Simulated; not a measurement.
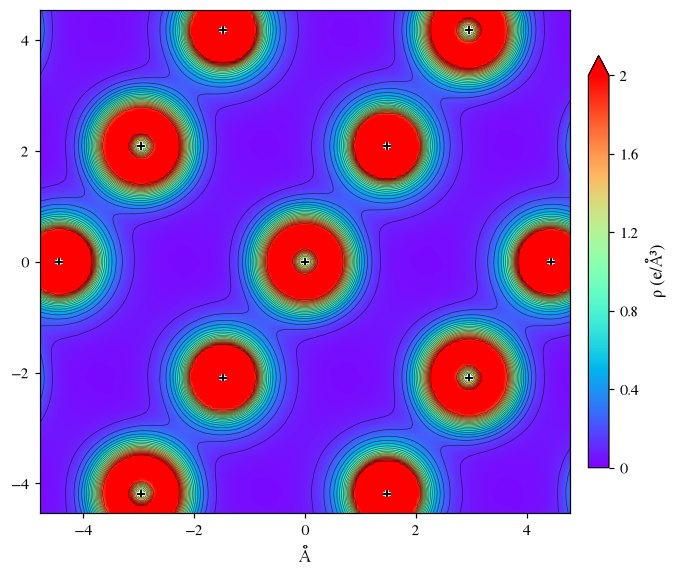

The valence charge density (pseudo) on a plane through atoms (crosses mark nuclei in the plane).

Method: DFT PBEsol, scalar-relativistic, plane waves, PAW.

Candidates:
A. LaBiS₂O, a = 4.00 Å, b = 4.00 Å, c = 13.92 Å, α = 90.00°, β = 90.00°, γ = 90.00°. Space group P4/nmm; a cell that goes back to a database of computed crystals (as listed there, or changed since), not necessarily the ambient phase.
B. SrO, a = 8.87 Å, b = 8.87 Å, c = 8.87 Å, α = 109.47°, β = 109.47°, γ = 109.47°. Space group Fm-3m; a cell that goes back to a database of computed crystals (as listed there, or changed since), not necessarily the ambient phase.
C. LaNbO₄, a = 5.37 Å, b = 5.37 Å, c = 11.50 Å, α = 90.00°, β = 90.00°, γ = 90.00°. Space group I4₁/a; a generated structure, not necessarily the stable one.

Which candidate gave the map?

Answer. Candidate B: SrO on the (100) plane of the calculation cell, which holds Sr and O. Sr–O (2.56 Å): ρ at the midpoint is about 0.24 e/Å³.

Wall times: PBEsol single point (32 atoms), 5.4 s; PBEsol cell relaxation (2 runs, 10 to 12 atoms), 19 to 67 s each. They ran on 8 threads of various Arm Neoverse and Intel Xeon processors. Each time covers all that its run computed. The hosts were shared, so the times are rough. The program was a development build.
